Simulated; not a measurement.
# Mo₁₆Te₃₂C: geometry relaxation (part 2 of 3)

The same run, continued: Mo₁₆Te₃₂C (defect cell, 49 atoms in the cell); DFT PBE+D3(BJ), scalar-relativistic, plane waves, PAW; cutoff 420 eV, 2×2×2 k-mesh, Gaussian smearing of 0.01 eV. The structure derives from a Materials Project entry. The run did not end well. It belongs to a series of runs on one base structure; here: C interstitial, charge +0, atoms relaxed at the host's cell. The run did not end well; see the last part.

**What the program printed, continued**
```
SCF iter   1: F=—  HF=-302935.083853 eV  |F-HF|=—  |Δ(HF+E_count)|=         —  Δρ=1.71e-3  dr2=3.73e-2  ethr=4.52e-5  ⟨swp⟩=4.0  Hψ=2738  notcnv=0  defer=262
preconditioner: auto → LDOS  [insulator: Δε(μ)=0.031 eV  Ē_g=7.063 eV  σ=0.010 eV  W_gap=0.97  n_scr=338 (ndim 8)  ℏωp=17.7 eV  f_vac=0.100  D(μ)=5.88/eV (n_scr^D=16)  ε∞_Penn≈7.3  β→1.0]
SCF iter   2: F=—  HF=-302935.085307 eV  |F-HF|=—  |Δ(HF+E_count)|=   1.45e-3  Δρ=1.31e-3  dr2=6.99e-2  ethr=5.04e-6  ⟨swp⟩=3.0  Hψ=2877  notcnv=0  defer=266
SCF iter   3: F=—  HF=-302935.080764 eV  |F-HF|=—  |Δ(HF+E_count)|=   4.54e-3  Δρ=8.21e-4  dr2=2.84e-2  ethr=5.04e-6  ⟨swp⟩=5.0  Hψ=2028  notcnv=0  defer=266
SCF iter   4: F=—  HF=-302935.078797 eV  |F-HF|=—  |Δ(HF+E_count)|=   1.97e-3  Δρ=2.85e-4  dr2=3.28e-3  ethr=3.84e-6  ⟨swp⟩=2.0  Hψ=1850  notcnv=0  defer=266
SCF iter   5: F=—  HF=-302935.078712 eV  |F-HF|=—  |Δ(HF+E_count)|=   8.54e-5  Δρ=2.61e-4  dr2=2.84e-3  ethr=4.43e-7  ⟨swp⟩=2.0  Hψ=1963  notcnv=0  defer=266
SCF iter   6: F=—  HF=-302935.078544 eV  |F-HF|=—  |Δ(HF+E_count)|=   1.68e-4  Δρ=1.11e-4  dr2=4.97e-4  ethr=3.83e-7  ⟨swp⟩=2.0  Hψ=1833  notcnv=0  defer=266
SCF iter   7: F=—  HF=-302935.078291 eV  |F-HF|=—  |Δ(HF+E_count)|=   2.53e-4  Δρ=4.81e-5  dr2=7.17e-5  ethr=6.72e-8  ⟨swp⟩=2.0  Hψ=2232  notcnv=0  defer=266
SCF iter   8: F=—  HF=-302935.078285 eV  |F-HF|=—  |Δ(HF+E_count)|=   5.92e-6  Δρ=2.03e-5  dr2=9.10e-6  ethr=9.69e-9  ⟨swp⟩=2.0  Hψ=1968  notcnv=0  defer=266
SCF iter   9: F=—  HF=-302935.078285 eV  |F-HF|=—  |Δ(HF+E_count)|=   1.01e-7  Δρ=9.08e-6  dr2=1.50e-6  ethr=1.23e-9  ⟨swp⟩=2.0  Hψ=1968  notcnv=0  defer=266
SCF iter  10: F=-302935.078285 eV  HF=-302935.078285 eV  |F-HF|=8.33e-8  |Δ(HF+E_count)|=   2.03e-7  Δρ=4.01e-6  dr2=2.64e-7  ethr=1.54e-10  ⟨swp⟩=16.2  Hψ=12641  notcnv=0
SCF 4 converged in 10 iterations: F = -302935.078285 eV  dr2 = 2.64e-7
relax step   4: F+E_penalty+E_count = -302935.07828469 eV  Δ(F+E_penalty+E_count) = -2.132e-2 eV  max|allowed force component| = 3.255e-1 eV/Å  Δτ_max = 0.0695 Å  (10 SCF iters, dr2 threshold 1.14e-6 eV, accepted)
SCF iter   1: F=—  HF=-302935.225631 eV  |F-HF|=—  |Δ(HF+E_count)|=         —  Δρ=5.65e-3  dr2=3.13e-1  ethr=9.25e-5  ⟨swp⟩=4.0  Hψ=2788  notcnv=0  defer=264
preconditioner: auto → Resta (q_TF=auto, 2.487 Å⁻¹)  ε∞=7.2  [insulator: Δε(μ)=0.045 eV  Ē_g=7.068 eV  σ=0.010 eV  W_gap=1.00  n_scr=338 (ndim 8)  ℏωp=17.7 eV  f_vac=0.100  D(μ)=0.40/eV (n_scr^D=0)  ε∞_Penn≈7.2]
SCF iter   2: F=—  HF=-302935.195419 eV  |F-HF|=—  |Δ(HF+E_count)|=   3.02e-2  Δρ=2.15e-3  dr2=1.26e-1  ethr=4.23e-5  ⟨swp⟩=2.0  Hψ=2527  notcnv=0  defer=269
preconditioner: auto → LDOS  [metal: Δε(μ)=0.006 eV  Ē_g=7.068 eV  σ=0.010 eV  W_gap=0.33  n_scr=338 (ndim 8)  ℏωp=17.7 eV  f_vac=0.100  D(μ)=54.36/eV (n_scr^D=448)  β→1.0]
SCF iter   3: F=—  HF=-302935.185283 eV  |F-HF|=—  |Δ(HF+E_count)|=   1.01e-2  Δρ=1.06e-3  dr2=1.61e-2  ethr=1.70e-5  ⟨swp⟩=3.8  Hψ=2048  notcnv=0  defer=269
SCF iter   4: F=—  HF=-302935.183907 eV  |F-HF|=—  |Δ(HF+E_count)|=   1.38e-3  Δρ=3.38e-4  dr2=3.94e-3  ethr=2.18e-6  ⟨swp⟩=2.5  Hψ=2053  notcnv=0  defer=269
SCF iter   5: F=—  HF=-302935.183696 eV  |F-HF|=—  |Δ(HF+E_count)|=   2.12e-4  Δρ=2.29e-4  dr2=1.68e-3  ethr=5.33e-7  ⟨swp⟩=2.0  Hψ=2119  notcnv=0  defer=269
SCF iter   6: F=—  HF=-302935.183702 eV  |F-HF|=—  |Δ(HF+E_count)|=   6.48e-6  Δρ=1.74e-4  dr2=1.19e-3  ethr=2.27e-7  ⟨swp⟩=2.0  Hψ=1964  notcnv=0  defer=269
SCF iter   7: F=—  HF=-302935.183622 eV  |F-HF|=—  |Δ(HF+E_count)|=   8.07e-5  Δρ=8.50e-5  dr2=2.66e-4  ethr=1.61e-7  ⟨swp⟩=2.0  Hψ=1742  notcnv=0  defer=269
SCF iter   8: F=—  HF=-302935.183608 eV  |F-HF|=—  |Δ(HF+E_count)|=   1.34e-5  Δρ=5.58e-5  dr2=7.15e-5  ethr=3.59e-8  ⟨swp⟩=2.0  Hψ=1774  notcnv=0  defer=269
SCF iter   9: F=-302935.183596 eV  HF=-302935.183605 eV  |F-HF|=8.48e-6  |Δ(HF+E_count)|=   3.30e-6  Δρ=2.06e-5  dr2=1.30e-5  ethr=1.99e-9  ⟨swp⟩=16.2  Hψ=14498  notcnv=0
SCF 5 converged in 9 iterations: F = -302935.183596 eV  dr2 = 1.30e-5
relax step   5: F+E_penalty+E_count = -302935.18359639 eV  Δ(F+E_penalty+E_count) = -1.053e-1 eV  max|allowed force component| = 9.011e-1 eV/Å  Δτ_max = 0.1463 Å  (9 SCF iters, dr2 threshold 1.47e-5 eV, accepted)
SCF iter   1: F=—  HF=-302935.489091 eV  |F-HF|=—  |Δ(HF+E_count)|=         —  Δρ=4.59e-3  dr2=2.09e-1  ethr=7.39e-4  ⟨swp⟩=4.0  Hψ=2728  notcnv=0  defer=269
preconditioner: auto → Resta (q_TF=auto, 2.487 Å⁻¹)  ε∞=7.2  [insulator: Δε(μ)=0.190 eV  Ē_g=7.078 eV  σ=0.010 eV  W_gap=1.00  n_scr=338 (ndim 8)  ℏωp=17.7 eV  f_vac=0.100  D(μ)=0.00/eV (n_scr^D=0)  ε∞_Penn≈7.2]
SCF iter   2: F=—  HF=-302935.470080 eV  |F-HF|=—  |Δ(HF+E_count)|=   1.90e-2  Δρ=2.43e-3  dr2=6.72e-2  ethr=2.83e-5  ⟨swp⟩=3.0  Hψ=2531  notcnv=0  defer=272
SCF iter   3: F=—  HF=-302935.466539 eV  |F-HF|=—  |Δ(HF+E_count)|=   3.54e-3  Δρ=1.59e-3  dr2=5.80e-2  ethr=9.08e-6  ⟨swp⟩=4.2  Hψ=2144  notcnv=0  defer=272
SCF iter   4: F=—  HF=-302935.462460 eV  |F-HF|=—  |Δ(HF+E_count)|=   4.08e-3  Δρ=6.16e-4  dr2=1.44e-2  ethr=7.83e-6  ⟨swp⟩=2.0  Hψ=2256  notcnv=0  defer=272
```

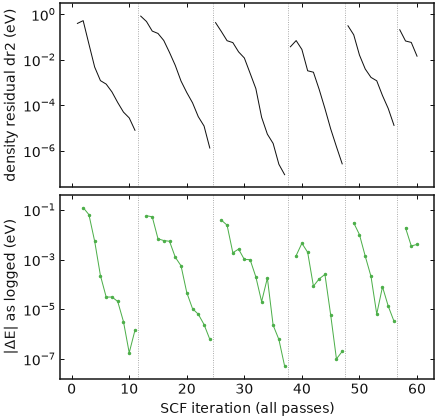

Figure 1. Convergence of the self-consistent field: density residual dr2 and size of the energy change against the SCF iteration. Dotted lines part the SCF passes that the log prints in full.

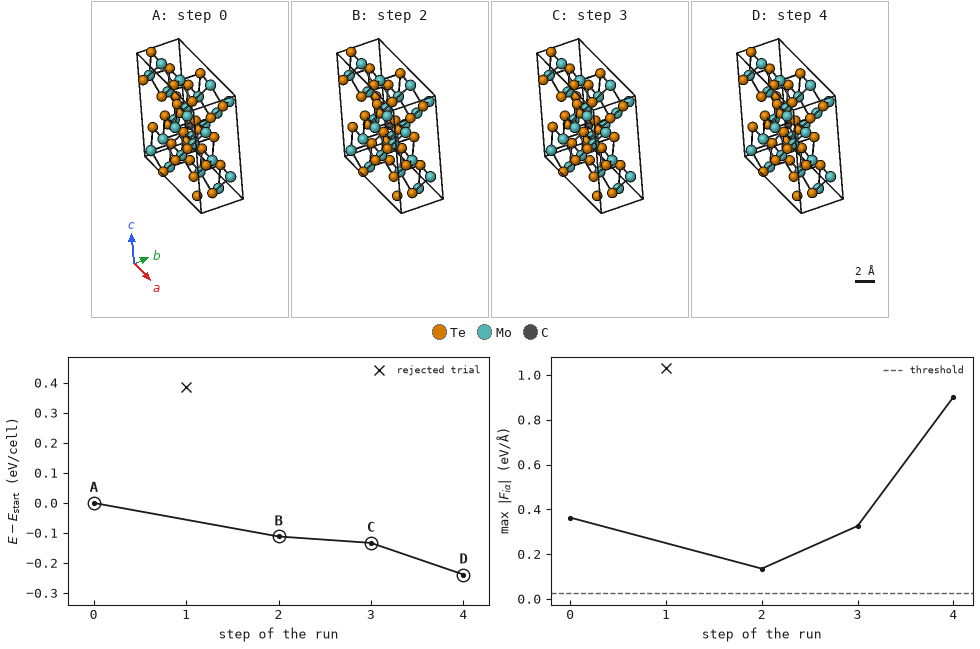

Figure 2. Frames of the relaxation (ball-and-stick view of the cell of the calculation (origin shifted), seen slightly off an axis) above the curves, on which the letters mark them (the first geometry is step 0 here and step 1 in the log).

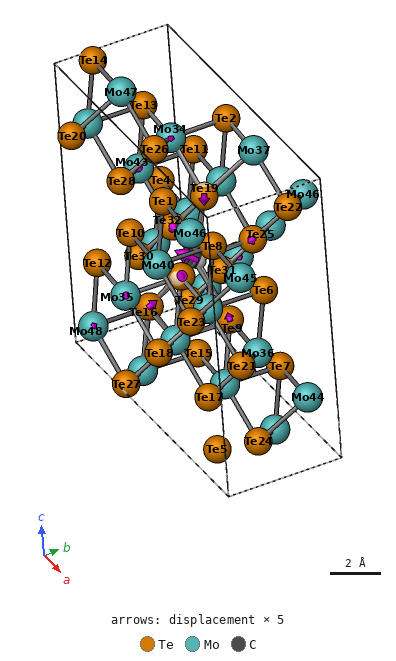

Figure 3. Start (faint) and end (solid) with the displacements as pink arrows, magnified 5 times (ball-and-stick view of the cell of the calculation (origin shifted), seen slightly off an axis). The run was cut off at its time limit before it had confirmed the relaxation, so the last structure need not be the relaxed one. The atom that moves furthest is C49 (0.22 Å). Largest moves by element: C 0.22 Å, Te 0.11 Å, Mo 0.05 Å. The cell doesn't change. Among the contacts that change: Te16–C49 2.836 → 2.661 Å, Te25–C49 2.836 → 2.918 Å, Te16–Mo47 2.717 → 2.768 Å, Te16–Mo48 2.717 → 2.762 Å. Among the angles that change: Te3–C49–Te32 138.3° → 147.7°, Te9–C49–Te25 89.3° → 82.5°, Mo38–Te3–C49 137.3° → 143.3°. Over 4 geometry steps the energy falls by 0.238 eV per cell of the calculation. Largest force component: 0.36 eV/Å at the start, 0.9 eV/Å at the end. The line search rejected the trial step at point 1 (counted from 0) and went back. (Atoms are counted from 1 in the order of the input.)

```
Step cancelled. What follows is not a result of the run: it is the report of the last solve that finished, which converged after 9 SCF iterations.
Free energy (F): -302935.183596 eV
Harris-Foulkes:  -302935.183605 eV  (|F-HF|=8.48e-6)
Internal energy: -302935.180361 eV  (E = F + TS)
E sigma→0 (E₀):  -302935.181979 eV
Entropy (-TS):   -0.003235 eV (-0.066 meV/atom)
Fermi energy:    11.845370 eV
--- Per-component energies (eV) ---
  E_band       = -9949.039180
  E_kinetic    = 12950.887211
  E_local      = -70800.894737  (includes V_loc(G=0)·N_el)
  E_nonlocal   = -7592.271884
  E_hartree    = 38524.737454
  E_xc         = -6970.834726
  E_vxc        = -7070.039176  (∫ρ·V_xc dr)
  E_paw        = -200528.360594  (= ΣΔE_a)
  E_vpaw       = -14486.518564  (= ΣTr[D̂ρ^β])
  E_aug_tail   = -0.005445  (compensation charges beyond the density's cutoff)
  E_ewald      = -68494.115408
  E_disp       = -24.322233  (pairwise vdW)
  E_smearing   = -0.003235  (= −TS)
  E_closure    = -0.000000  (closes the sum)
  Σ components = -302935.183596   (vs F -302935.183596, Δ=0.00e0)
--- Forces (eV/Å), atoms counted from 1 ---
  atom   1  Te     0.02796104    -0.01614332    -0.00896709
  atom   2  Te    -0.00177058     0.03152116     0.01741547
  atom   3  Te     0.00979435     0.08893155    -0.04948048
  atom   4  Te     0.01559858    -0.00044099    -0.02468299
  atom   5  Te    -0.01615838     0.02594056    -0.01373857
  atom   6  Te    -0.02777908    -0.01396200     0.00061611
  atom   7  Te     0.00818120    -0.01328827    -0.02468299
  atom   8  Te     0.01663704    -0.00527568    -0.00973611
  atom   9  Te     0.37768838    -0.21805849     0.36953984
  atom  10  Te    -0.03054437     0.00102329    -0.01373857
  atom  11  Te    -0.02818342    -0.01422721     0.01741547
  atom  12  Te     0.00075756    -0.00043737    -0.00675349
  atom  13  Te    -0.00586486     0.00338608    -0.03307039
  atom  14  Te     0.01288740    -0.01177026    -0.00973611
  atom  15  Te    -0.00179809     0.03103839     0.00061611
  atom  16  Te    -0.07211980    -0.05294793    -0.04948048
  atom  17  Te     0.02796104    -0.01614332     0.00896709
  atom  18  Te    -0.00177058     0.03152116    -0.01741547
  atom  19  Te     0.00979435     0.08893155     0.04948048
  atom  20  Te     0.01559858    -0.00044099     0.02468299
  atom  21  Te    -0.01615838     0.02594056     0.01373857
  atom  22  Te    -0.02777908    -0.01396200    -0.00061611
  atom  23  Te     0.00818120    -0.01328827     0.02468299
  atom  24  Te     0.01663704    -0.00527568     0.00973611
  atom  25  Te     0.37768838    -0.21805849    -0.36953984
  atom  26  Te    -0.03054437     0.00102329     0.01373857
  atom  27  Te    -0.02818342    -0.01422721    -0.01741547
  atom  28  Te     0.00075756    -0.00043737     0.00675349
  atom  29  Te    -0.00586486     0.00338608     0.03307039
  atom  30  Te     0.01288740    -0.01177026     0.00973611
  atom  31  Te    -0.00179809     0.03103839    -0.00061611
  atom  32  Te    -0.07211980    -0.05294793     0.04948048
  atom  33  Mo     0.02852166    -0.01646699     0.06281936
  atom  34  Mo    -0.02684160    -0.04743755     0.10277521
  atom  35  Mo    -0.02684160    -0.04743755    -0.10277521
  atom  36  Mo    -0.01298722    -0.14905990    -0.04049589
  atom  37  Mo     0.01904975     0.09104150     0.00011473
  atom  38  Mo     0.01904975     0.09104150    -0.00011473
  atom  39  Mo     0.12259605     0.08577721    -0.04049589
  atom  40  Mo     0.12259605     0.08577721     0.04049589
  atom  41  Mo     0.02852166    -0.01646699    -0.06281936
  atom  42  Mo    -0.06931938    -0.06201832     0.00011473
  atom  43  Mo     0.02766133     0.04696429     0.10277521
  atom  44  Mo     0.07675393    -0.04431390     0.01546126
  atom  45  Mo     0.07675393    -0.04431390    -0.01546126
  atom  46  Mo    -0.01298722    -0.14905990     0.04049589
  atom  47  Mo    -0.06931938    -0.06201832    -0.00011473
  atom  48  Mo     0.02766133     0.04696429    -0.10277521
  atom  49  C     -0.90111331     0.52025801     0.00000000
  max |Σ_I F_I| component: 3.30e-4 eV/Å
--- Band table (eV) ---
  k-point 0: bands = ["-49.4512", "-49.4512", "-49.4478", "-49.4478", "-49.4237", "-49.4237", "-49.4198", "-49.4198", "-49.4187", "-49.4187", ... 234 levels left out ..., "0.5533", "0.5823", "0.6255", "0.6336", "0.6595", "0.6950", "0.7036", "0.7148", "0.9062", "0.9295", "0.9633", "0.9650", "2.5890", "5.9288", "6.1130", "6.1417", "6.1437", "6.2668", "6.3598", "6.4263", "6.4359", "6.4472", "6.4675", "6.4765", "6.5381", "6.5457", "6.5900", "6.6091", "6.6301",
      "6.6369", "6.6647", "6.6694", "6.8303", "6.9909", "7.0637", "7.0926", "7.1260", "7.1709", "7.2794", "7.3041", "7.3627", "7.4198", "7.5698", "7.6272", "7.6838", "7.7091", "7.7471", "7.7540", "7.7818", "7.8224", "7.8590", "7.8819", "7.9857", "8.2264", "8.4022", "8.4363", "8.4490", "8.5305", "8.6082", "8.6260", "8.6576", "8.6719", "8.7077", "8.7383", "8.7530", "8.7818", "8.7912", "8.8184", "8.8313",
      "8.8395", "8.9252", "8.9303", "8.9661", "8.9789", "9.0149", "9.0369", "9.1773", "9.1868", "9.3271", "9.4201", "9.4554", "9.4874", "9.5089", "9.5659", "9.5670", "9.6137", "9.6236", "9.6834", "9.6974", "9.7750", "9.7963", "9.8152", "9.8162", "9.8272", "9.8361", "9.8630", "9.8712", "9.9189", "9.9227", "9.9490", "9.9519", "10.0825", "10.0908", "10.1100", "10.1214", "10.2662", "10.2798", "10.2851", "10.3237",
      "10.6044", "10.7189", "10.7416", "10.7481", "10.7797", "10.7886", "10.8289", "10.8510", "10.8618", "10.8902", "10.9068", "10.9092", "10.9773", "10.9822", "11.0438", "11.0598", "11.8438", "11.8546", "12.1001", "12.5307", "12.5577", "12.5643", "12.5681", "12.5843", "12.6215", "12.6373", "12.6658", "12.6777", "12.7174", "12.7829", "12.8142", "12.9484", "12.9628", "12.9769", "12.9914", "12.9976", "13.0190", "13.0645", "13.0741", "13.1357",
      "13.1596", "13.1983", "13.2646", "13.2859", "13.2908", "13.3588", "13.3810", "13.4334", "13.4563", "13.5432", "13.5432", "13.5514", "13.5565", "13.5914", "13.6592", "13.7152", "13.7410", "13.7804", "13.8611", "13.8741", "13.8965", "13.9188", "13.9244", "13.9849", "14.0723", "14.1107", "14.2443", "14.6119", "14.6365", "14.6682", "14.6683", "14.6905", "14.7031", "14.7415", "14.7482", "14.7902", "14.7982", "14.8396", "14.9240", "14.9816",
      "15.0395", "15.0496", "15.0995", "15.7565", "15.7732", "15.9103", "16.0280", "16.4245", "16.4439", "16.5318", "16.6566"]
  k-point 1: bands = ["-49.4512", "-49.4512", "-49.4478", "-49.4478", "-49.4237", "-49.4237", "-49.4198", "-49.4198", "-49.4187", "-49.4187", ... 234 levels left out ..., "0.5556", "0.5808", "0.5896", "0.6199", "0.6629", "0.6730", "0.7422", "0.7587", "0.8318", "0.8396", "0.8889", "0.8965", "2.5840", "5.9289", "5.9386", "5.9621", "6.0796", "6.1046", "6.2513", "6.3539", "6.4459", "6.4570", "6.4799", "6.5406", "6.5893", "6.5939", "6.6009", "6.6314", "6.7513",
      "6.7668", "6.7849", "6.8923", "6.9090", "6.9826", "7.0302", "7.0308", "7.0861", "7.2024", "7.2032", "7.2896", "7.4195", "7.5798", "7.6936", "7.7110", "7.8784", "7.9050", "7.9106", "7.9724", "7.9850", "8.0683", "8.1040", "8.1057", "8.1071", "8.1385", "8.1977", "8.2128", "8.3245", "8.3490", "8.3623", "8.3832", "8.3858", "8.4168", "8.4262", "8.4943", "8.4944", "8.5715", "8.6003", "8.6748", "8.7037",
      "8.7398", "8.7894", "9.0122", "9.1068", "9.1166", "9.1447", "9.1571", "9.1841", "9.2373", "9.3352", "9.3661", "9.4078", "9.4261", "9.4766", "9.5211", "9.5696", "9.5782", "9.5898", "9.5986", "9.6469", "9.6711", "9.8203", "9.8411", "9.8784", "9.8987", "9.9577", "10.0350", "10.0663", "10.1064", "10.1209", "10.1560", "10.1987", "10.2032", "10.2386", "10.2703", "10.2934", "10.2990", "10.3140", "10.3272", "10.3616",
      "10.4033", "10.4776", "10.4848", "10.5230", "10.7133", "10.7368", "10.7809", "10.7892", "10.8357", "10.8494", "10.9051", "10.9092", "10.9404", "10.9669", "11.0425", "11.0581", "11.7808", "11.9238", "12.0251", "12.3956", "12.4096", "12.4810", "12.5118", "12.6171", "12.6173", "12.7349", "12.8087", "12.8455", "12.8664", "12.8860", "12.8889", "12.9288", "12.9819", "12.9888", "13.0055", "13.0057", "13.0581", "13.0735", "13.1459", "13.1600",
      "13.1624", "13.2115", "13.2146", "13.2568", "13.2666", "13.2682", "13.3690", "13.4091", "13.4240", "13.4404", "13.4424", "13.5014", "13.5177", "13.5194", "13.5905", "13.7282", "13.7334", "13.8072", "13.8520", "13.8978", "13.9122", "14.0302", "14.0368", "14.2055", "14.2405", "14.2828", "14.3555", "14.4674", "14.4985", "14.6104", "14.6217", "14.6414", "14.7008", "14.7572", "14.7901", "14.8648", "14.8749", "14.9588", "14.9752", "15.2470",
      "15.2749", "15.3395", "15.4045", "15.4538", "15.6305", "15.8773", "16.1619", "16.1945", "16.4391", "16.5902", "16.8684"]
```

The PBE+D3(BJ) relaxation behind this (49 atoms in its input) was stopped at its time limit after 19 min of wall time on 4 threads of Arm Neoverse V1, with a peak memory of 5.9 GiB. Launch command: `dft run input.yaml --threads 4 --pin off --max-ram 10240MiB --backend cpu --events-out ev --progress --plain --runs-dir out`. The machine was shared, and the program was a development build.
